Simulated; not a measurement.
# Geometry relaxation of Zn8Te8PH3 (part 1 of 3)

The run: geometry relaxation of Zn8Te8PH3 (slab, 20 atoms in the cell). Method and program: DFT PBE+D3(BJ), scalar-relativistic, plane waves, PAW, no spin polarisation.

The structure derives from an entry of the Crystallography Open Database. The input holds or restrains some coordinates. Forces given for the steps count only the free coordinates. It belongs to a series of runs on one base structure; here: 1 PH3 a cell, inverted, over a top Te site.

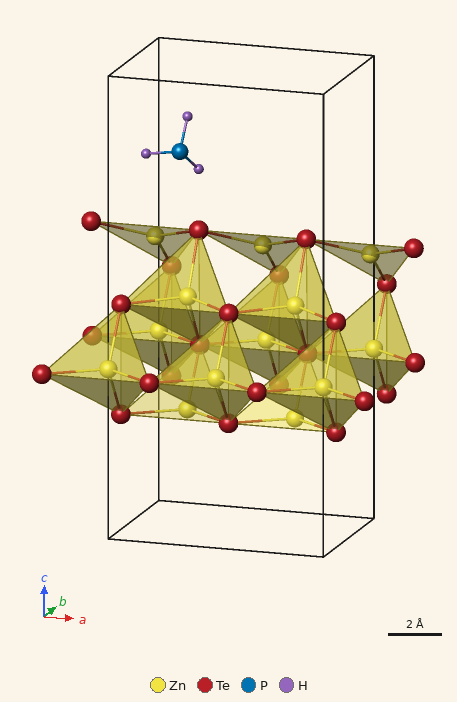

Figure 1. The structure as given in the input (polyhedral view of the cell of the calculation, with the vacuum cut short, seen slightly off an axis; polyhedra are completed across the faces of the cell). An atom can appear more than once, as a periodic image.

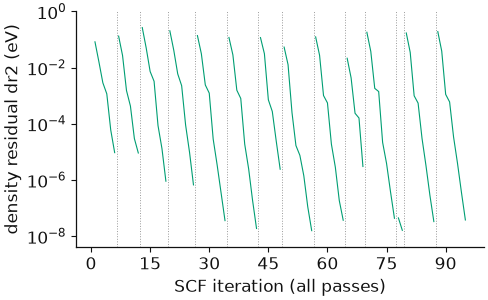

Figure 2. Convergence of the self-consistent field: density residual dr2 against the SCF iteration. The dotted lines part the SCF passes of the relaxation: geometry steps, rejected trials and re-solves on a re-selected basis. The 14 passes take 2 to 8 iterations each, 95 in all.

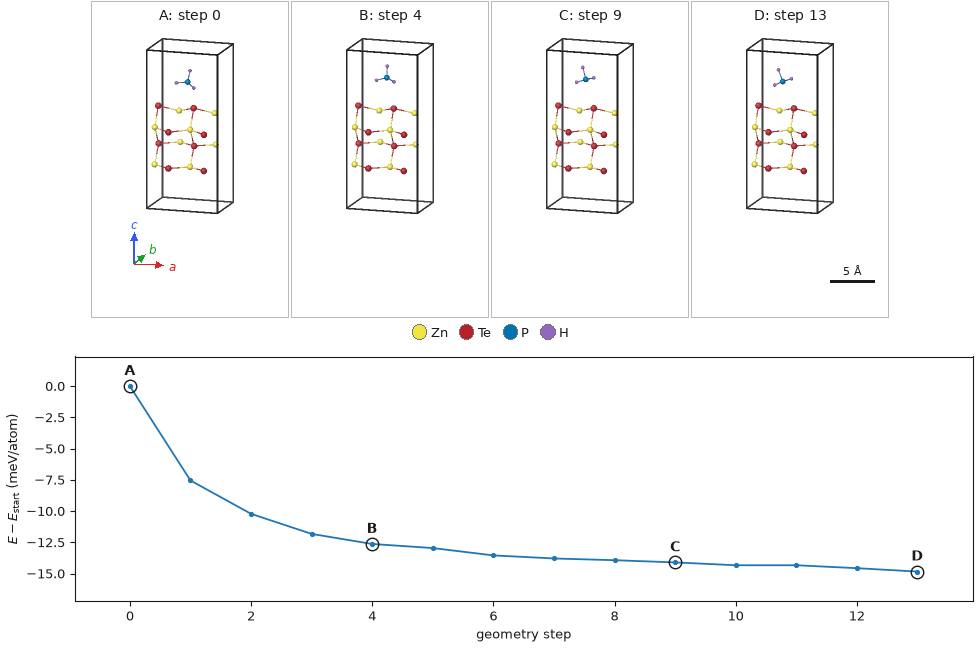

Figure 3. Frames of the restrained relaxation (ball-and-stick view of the cell of the calculation, with the vacuum cut short (origin shifted), seen slightly off an axis) above the curves, on which the letters mark them (the first geometry is step 0 here and step 1 in the log).

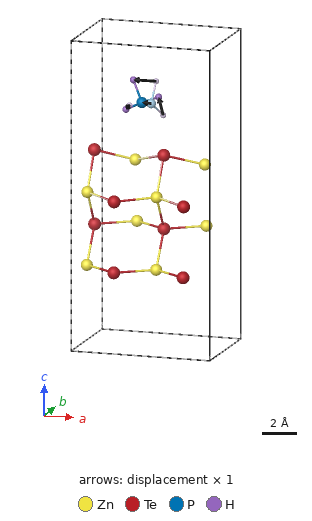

Figure 4. Start (faint) and end (solid) with the displacements as black arrows, at true length (ball-and-stick view of the cell of the calculation, with the vacuum cut short (origin shifted), seen slightly off an axis). H19 moves most: 1.49 Å. Largest moves by element: H 1.49 Å, P 0.57 Å, Te 0.05 Å, Zn 0.04 Å. The lattice vectors keep their values. Among the contacts that change: P17–H18 1.453 → 1.432 Å, Zn9–Te16 2.632 → 2.638 Å, Zn13–Te15 2.590 → 2.585 Å. Over 13 geometry steps the energy falls by 14.8 meV per atom. Largest force component: 0.84 eV/Å at the start, 0.027 eV/Å at the end. (Atoms are counted from 1 in the order of the input.)

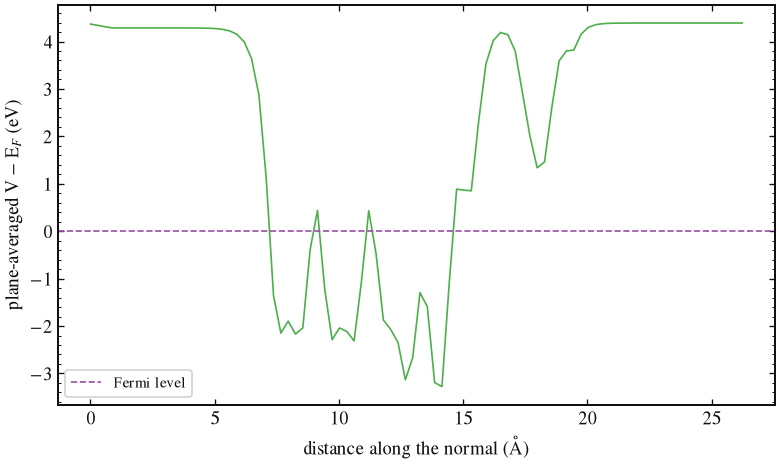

Figure 5. Plane average of the electrostatic potential energy of an electron across the cell, from the Fermi level. The vacuum level lies 4.39 eV above the Fermi level on the upper side and 4.29 eV on the lower.

The input that produced these results follows, with the program's output.

Input file
```yaml
crystal:
  lattice:
    - [8.6035771611, 0.0, 0.0]
    - [0.0, 6.0836477531, 0.0]
    - [0.0, 0.0, 26.5303828708]
  atoms:
    - { symbol: Zn, position: [0.25, 0.5, 0.3015410686] }
    - { symbol: Zn, position: [0.75, 0.5, 0.3015410686] }
    - { symbol: Te, position: [0.5, 0.25, 0.3015410686] }
    - { symbol: Te, position: [0.0, 0.25, 0.3015410686] }
    - { symbol: Zn, position: [0.5, 0.0, 0.3826139389] }
    - { symbol: Zn, position: [0.0, 0.0, 0.3826139389] }
    - { symbol: Te, position: [0.75, 0.75, 0.3826139389] }
    - { symbol: Te, position: [0.25, 0.75, 0.3826139389] }
    - { symbol: Zn, position: [0.75, 0.5060316234, 0.4677063495] }
    - { symbol: Zn, position: [0.25, 0.5060316234, 0.4677063495] }
    - { symbol: Te, position: [0.0, 0.2548122093, 0.4636352644] }
    - { symbol: Te, position: [0.5, 0.2548122093, 0.4636352644] }
    - { symbol: Zn, position: [0.0, -0.0689407319, 0.5262025739] }
    - { symbol: Zn, position: [0.5, -0.0689407319, 0.5262025739] }
    - { symbol: Te, position: [0.25, 0.7253948841, 0.5532219019] }
    - { symbol: Te, position: [0.75, 0.7253948841, 0.5532219019] }
    - { symbol: P, position: [0.2032031757, 0.5521419776, 0.6781767514] }
    - { symbol: H, position: [0.0383537564, 0.5840461257, 0.6688478246] }
    - { symbol: H, position: [0.2049410357, 0.6953080374, 0.7219982072] }
    - { symbol: H, position: [0.25, 0.7253948841, 0.6436842225] }
basis:
  ecutwfc: 420
kpoints:
  mp_grid: { grid: [2, 3, 1] }
hamiltonian:
  xc: pbe
  dispersion: d3bj
scf:
  occupations: { method: gaussian, width: 0.05 }
output:
  forces: true
  eigenvalues: true
relax:
  adjacent_minimum: "off"
  f_tol: 0.04
  max_steps: 100
  constraints: [{ sites: [0, 1, 2, 3, 4, 5, 6, 7] }]
efield:
  axis: 3
  dipole_correction: true
  ramp_width: 0.04
```

Command:
```bash
dft run input.yaml --threads 4 --pin off --max-ram 10240MiB --backend cpu --events-out ev --progress --plain --runs-dir out
```

What the program printed
```
Engine: dft, aarch64-unknown-linux-gnu
Pseudopotentials: kind: paw
Pseudopotential: Zn, paw, valence charge 12, recommended cutoff 420 eV (normal), Zn.paw
Pseudopotential: Te, paw, valence charge 16, recommended cutoff 420 eV (normal), Te.paw
Pseudopotential: P, paw, valence charge 5, recommended cutoff 420 eV (normal), P.paw
Pseudopotential: H, paw, valence charge 1, recommended cutoff 420 eV (normal), H.paw
Functional definition: PBE
  parameter kappa = 0.804
  parameter beta = 0.06672455060314922
  exchange = pbe_x(kappa = kappa, mu = beta*pi^2/3)
  correlation = pbe_c(beta = beta)
Crystal: 20 atoms, lattice volume = 1388.630 Å³
Basis set: ecut = 420 eV, 27197 PW (Γ), exchange–correlation on 120×90×360 points (8 copies of the dense FFT grid, shifted against one another)
Bands: 140, of which v1, the nominal top of the filled ones, is band 116 counted from 1 (115 counted from 0)
Symmetry: 1 space group operations
Space group: P1 (ITA 1), of the structure as read, at distance tolerance 1.1e-4 Å
k-points: 4 of 6 (time reversal used)
Non-local potential: Zn, projectors of the file, l = 0: 2, l = 1: 2, l = 2: 3, l = 3: 1
Non-local potential: Te, projectors of the file, l = 0: 2, l = 1: 2, l = 2: 2, l = 3: 2
Non-local potential: P, projectors of the file, l = 0: 2, l = 1: 2, l = 2: 2
Non-local potential: H, projectors of the file, l = 0: 2, l = 1: 1
PAW form: soft (Blöchl's): semilocal exchange-correlation on the pseudo side does not see the compensation charge
PAW one-centre angular grid: Zn, 590 points (default); XC on 64 Gauss nodes
PAW one-centre angular grid: Te, 590 points (default); XC on 64 Gauss nodes
PAW one-centre angular grid: P, 110 points (default); XC on 64 Gauss nodes
PAW one-centre angular grid: H, 110 points (default); XC on 64 Gauss nodes
Initial density: superposition of atomic densities (neutral atoms: chi_scale 0, normalization atom), corrected by the library's trained network
Initial wavefunctions: pseudopotential atomic-orbital guess
Functional: x = pbe(κ = 0.804, μ = 0.2195149727645171), c = pbe(β = 0.06672455060314922)
SCF iter   1: F=—  HF=-83203.991933 eV  |F-HF|=—  |Δ(HF+E_count)|=         —  Δρ=1.00e-3  dr2=8.26e-2  ethr=1.77e-3  p=-0.008 e·Å  D=-1.02e-3 V/Å  ΔV_dip=0.03 eV  dr2_dipole=8.06e-3  V_vac-E_F(+/−)=4.27/4.24 eV  ⟨swp⟩=12.2  Hψ=2960  notcnv=0  defer=27
efield: sawtooth ramp at fractional position 0.9918 (placed from the atoms, in the widest stretch of the axis that holds none; the zero of the levels goes with the place), width 0.0400; the density the first Hamiltonian is built on has a dipole p = -0.008 e·Å; the dipole correction subtracts the counter field D = -1.02e-3 V/Å, which shifts the + side's vacuum level by +0.03 eV against the − side's; the planar-averaged density in the ramp window peaks in size at 8.2e-6 e/Å³
preconditioner: auto → Resta (q_TF=auto, 2.025 Å⁻¹)  ε∞=2.6  [insulator: Δε(μ)=1.273 eV  Ē_g=9.612 eV  σ=0.050 eV  W_gap=1.00  n_scr=186 (ndim 8)  ℏωp=12.3 eV  f_vac=0.608  D(μ)=0.00/eV (n_scr^D=0)  ε∞_Penn≈2.6  vacuum switching on, ρ_ref=6.7e-3 e/Å³]
SCF iter   2: F=—  HF=-83203.991446 eV  |F-HF|=—  |Δ(HF+E_count)|=   4.87e-4  Δρ=6.07e-4  dr2=1.60e-2  ethr=3.56e-5  p=-0.079 e·Å  D=-1.03e-2 V/Å  ΔV_dip=0.27 eV  dr2_dipole=3.75e-3  V_vac-E_F(+/−)=4.53/4.25 eV  ⟨swp⟩=2.8  Hψ=769  notcnv=0  defer=73
SCF iter   3: F=—  HF=-83203.991490 eV  |F-HF|=—  |Δ(HF+E_count)|=   4.40e-5  Δρ=3.07e-4  dr2=2.87e-3  ethr=6.90e-6  p=-0.038 e·Å  D=-4.96e-3 V/Å  ΔV_dip=0.13 eV  dr2_dipole=4.02e-4  V_vac-E_F(+/−)=4.42/4.29 eV  ⟨swp⟩=2.0  Hψ=600  notcnv=0  defer=73
SCF iter   4: F=—  HF=-83203.993017 eV  |F-HF|=—  |Δ(HF+E_count)|=   1.53e-3  Δρ=1.45e-4  dr2=1.16e-3  ethr=1.24e-6  p=-0.052 e·Å  D=-6.73e-3 V/Å  ΔV_dip=0.18 eV  dr2_dipole=1.70e-4  V_vac-E_F(+/−)=4.45/4.27 eV  ⟨swp⟩=2.0  Hψ=858  notcnv=0  defer=73
SCF iter   5: F=—  HF=-83203.993229 eV  |F-HF|=—  |Δ(HF+E_count)|=   2.12e-4  Δρ=5.62e-5  dr2=6.00e-5  ethr=5.00e-7  p=-0.045 e·Å  D=-5.89e-3 V/Å  ΔV_dip=0.16 eV  dr2_dipole=2.73e-7  V_vac-E_F(+/−)=4.44/4.28 eV  ⟨swp⟩=2.0  Hψ=578  notcnv=0  defer=73
SCF iter   6: F=-83203.993276 eV  HF=-83203.993281 eV  |F-HF|=4.57e-6  |Δ(HF+E_count)|=   5.16e-5  Δρ=2.67e-5  dr2=9.35e-6  ethr=1.72e-8  p=-0.045 e·Å  D=-5.82e-3 V/Å  ΔV_dip=0.15 eV  dr2_dipole=2.19e-7  V_vac-E_F(+/−)=4.44/4.29 eV  ⟨swp⟩=19.2  Hψ=3549  notcnv=0
SCF 1 converged in 6 iterations: F = -83203.993276 eV  dr2 = 9.35e-6
  greatest PAW one-centre occupation: 0.998 electrons in one spin orbital (limit 2), on the Te atom at site 14 (counted from 0), in its partial waves of l = 2
relax step   1: F+E_penalty+E_count = -83203.99327594 eV  Δ(F+E_penalty+E_count) = +0.000e0 eV  max|allowed force component| = 8.369e-1 eV/Å  Δτ_max = 0.0000 Å  (6 SCF iters, dr2 threshold 4.00e-5 eV, accepted)
Initial density: handed on by an earlier stage of this run
Initial wavefunctions: those handed on with the density
iter 1 solved again at ethr=5.51e-5 eV; its pass at ethr=3.10e-3 eV (dr2=1.28e-1 eV) is discarded
SCF iter   1: F=—  HF=-83204.163925 eV  |F-HF|=—  |Δ(HF+E_count)|=         —  Δρ=3.94e-3  dr2=1.32e-1  ethr=5.51e-5  p=-0.045 e·Å  D=-5.82e-3 V/Å  ΔV_dip=0.15 eV  dr2_dipole=9.56e-5  V_vac-E_F(+/−)=4.44/4.28 eV  ⟨swp⟩=2.0  Hψ=2068  notcnv=0  defer=72
efield: sawtooth ramp at fractional position 0.9918 (handed on by an earlier solve), width 0.0400; the density the first Hamiltonian is built on has a dipole p = -0.045 e·Å; the dipole correction subtracts the counter field D = -5.82e-3 V/Å, which shifts the + side's vacuum level by +0.15 eV against the − side's; the planar-averaged density in the ramp window peaks in size at 2.9e-6 e/Å³
preconditioner: auto → Resta (q_TF=auto, 2.025 Å⁻¹)  ε∞=2.6  [insulator: Δε(μ)=1.315 eV  Ē_g=9.671 eV  σ=0.050 eV  W_gap=1.00  n_scr=186 (ndim 8)  ℏωp=12.3 eV  f_vac=0.609  D(μ)=0.00/eV (n_scr^D=0)  ε∞_Penn≈2.6  vacuum switching on, ρ_ref=6.8e-3 e/Å³]
SCF iter   2: F=—  HF=-83204.145677 eV  |F-HF|=—  |Δ(HF+E_count)|=   1.82e-2  Δρ=1.93e-3  dr2=2.69e-2  ethr=5.51e-5  p=-0.064 e·Å  D=-8.30e-3 V/Å  ΔV_dip=0.22 eV  dr2_dipole=2.74e-5  V_vac-E_F(+/−)=4.50/4.28 eV  ⟨swp⟩=2.0  Hψ=778  notcnv=0  defer=72
SCF iter   3: F=—  HF=-83204.144316 eV  |F-HF|=—  |Δ(HF+E_count)|=   1.36e-3  Δρ=3.74e-4  dr2=1.52e-3  ethr=1.16e-5  p=-0.040 e·Å  D=-5.25e-3 V/Å  ΔV_dip=0.14 eV  dr2_dipole=8.22e-5  V_vac-E_F(+/−)=4.43/4.29 eV  ⟨swp⟩=2.0  Hψ=770  notcnv=0  defer=72
SCF iter   4: F=—  HF=-83204.144334 eV  |F-HF|=—  |Δ(HF+E_count)|=   1.81e-5  Δρ=1.69e-4  dr2=4.25e-4  ethr=6.56e-7  p=-0.048 e·Å  D=-6.21e-3 V/Å  ΔV_dip=0.16 eV  dr2_dipole=7.58e-5  V_vac-E_F(+/−)=4.44/4.28 eV  ⟨swp⟩=2.0  Hψ=855  notcnv=0  defer=72
SCF iter   5: F=—  HF=-83204.144216 eV  |F-HF|=—  |Δ(HF+E_count)|=   1.18e-4  Δρ=3.87e-5  dr2=2.97e-5  ethr=1.83e-7  p=-0.042 e·Å  D=-5.52e-3 V/Å  ΔV_dip=0.15 eV  dr2_dipole=2.29e-6  V_vac-E_F(+/−)=4.43/4.29 eV  ⟨swp⟩=2.0  Hψ=812  notcnv=0  defer=72
SCF iter   6: F=-83204.144229 eV  HF=-83204.144234 eV  |F-HF|=5.38e-6  |Δ(HF+E_count)|=   1.86e-5  Δρ=1.61e-5  dr2=9.08e-6  ethr=1.28e-8  p=-0.043 e·Å  D=-5.66e-3 V/Å  ΔV_dip=0.15 eV  dr2_dipole=1.82e-6  V_vac-E_F(+/−)=4.43/4.28 eV  ⟨swp⟩=15.2  Hψ=2671  notcnv=0
SCF 2 converged in 6 iterations: F = -83204.144229 eV  dr2 = 9.08e-6
relax step   2: F+E_penalty+E_count = -83204.14422898 eV  Δ(F+E_penalty+E_count) = -1.510e-1 eV  max|allowed force component| = 3.116e-1 eV/Å  Δτ_max = 0.1965 Å  (6 SCF iters, dr2 threshold 4.38e-5 eV, accepted)
[... from here on the SCF iterations and repeated set-up lines of each step are left out, up to the last step ...]
SCF 3 converged in 7 iterations: F = -83204.197592 eV  dr2 = 8.99e-7
relax step   3: F+E_penalty+E_count = -83204.19759220 eV  Δ(F+E_penalty+E_count) = -5.336e-2 eV  max|allowed force component| = 2.531e-1 eV/Å  Δτ_max = 0.1936 Å  (7 SCF iters, dr2 threshold 6.07e-6 eV, accepted)
SCF 4 converged in 7 iterations: F = -83204.229705 eV  dr2 = 6.64e-7
relax step   4: F+E_penalty+E_count = -83204.22970497 eV  Δ(F+E_penalty+E_count) = -3.211e-2 eV  max|allowed force component| = 9.409e-2 eV/Å  Δτ_max = 0.2000 Å  (7 SCF iters, dr2 threshold 8.88e-6 eV, accepted)
SCF 5 converged in 8 iterations: F = -83204.245830 eV  dr2 = 3.55e-8
relax step   5: F+E_penalty+E_count = -83204.24582977 eV  Δ(F+E_penalty+E_count) = -1.612e-2 eV  max|allowed force component| = 5.006e-2 eV/Å  Δτ_max = 0.2000 Å  (8 SCF iters, accepted)
SCF 6 converged in 8 iterations: F = -83204.252343 eV  dr2 = 1.86e-8
relax step   6: F+E_penalty+E_count = -83204.25234283 eV  Δ(F+E_penalty+E_count) = -6.513e-3 eV  max|allowed force component| = 2.710e-1 eV/Å  Δτ_max = 0.1962 Å  (8 SCF iters, accepted)
SCF 7 converged in 6 iterations: F = -83204.264100 eV  dr2 = 2.40e-6
relax step   7: F+E_penalty+E_count = -83204.26410027 eV  Δ(F+E_penalty+E_count) = -1.176e-2 eV  max|allowed force component| = 5.150e-2 eV/Å  Δτ_max = 0.2000 Å  (6 SCF iters, dr2 threshold 2.08e-5 eV, accepted)
SCF 8 converged in 8 iterations: F = -83204.269010 eV  dr2 = 1.56e-8
relax step   8: F+E_penalty+E_count = -83204.26900986 eV  Δ(F+E_penalty+E_count) = -4.910e-3 eV  max|allowed force component| = 2.884e-2 eV/Å  Δτ_max = 0.1369 Å  (8 SCF iters, accepted)
SCF 9 converged in 8 iterations: F = -83204.271793 eV  dr2 = 3.65e-8
relax step   9: F+E_penalty+E_count = -83204.27179340 eV  Δ(F+E_penalty+E_count) = -2.784e-3 eV  max|allowed force component| = 2.185e-1 eV/Å  Δτ_max = 0.1950 Å  (8 SCF iters, accepted)
SCF 10 converged in 5 iterations: F = -83204.275312 eV  dr2 = 3.00e-6
relax step  10: F+E_penalty+E_count = -83204.27531165 eV  Δ(F+E_penalty+E_count) = -3.518e-3 eV  max|allowed force component| = 1.085e-1 eV/Å  Δτ_max = 0.0608 Å  (5 SCF iters, dr2 threshold 1.50e-5 eV, accepted)
SCF 11 converged in 8 iterations: F = -83204.279856 eV  dr2 = 4.29e-8
relax step  11: F+E_penalty+E_count = -83204.27985623 eV  Δ(F+E_penalty+E_count) = -4.545e-3 eV  max|allowed force component| = 3.544e-2 eV/Å  Δτ_max = 0.1938 Å  (8 SCF iters, dr2 threshold 2.90e-6 eV, accepted)
SCF 12 converged in 2 iterations: F = -83204.279856 eV  dr2 = 1.60e-8
relax step  12: F+E_penalty+E_count = -83204.27985624 eV  Δ(F+E_penalty+E_count) = -9.721e-9 eV  max|allowed force component| = 3.544e-2 eV/Å  Δτ_max = 0.0000 Å  (2 SCF iters, accepted)
SCF 13 converged in 8 iterations: F = -83204.284557 eV  dr2 = 3.28e-8
relax step  13: F+E_penalty+E_count = -83204.28455671 eV  Δ(F+E_penalty+E_count) = -4.700e-3 eV  max|allowed force component| = 3.642e-2 eV/Å  Δτ_max = 0.1981 Å  (8 SCF iters, accepted)
```

Cost: the PBE+D3(BJ) relaxation behind this (20 atoms in its input) took 6 min (wall time) on 4 threads of Arm Neoverse V2, with a peak memory of 3 GiB. The host was shared, and the program was a development build.
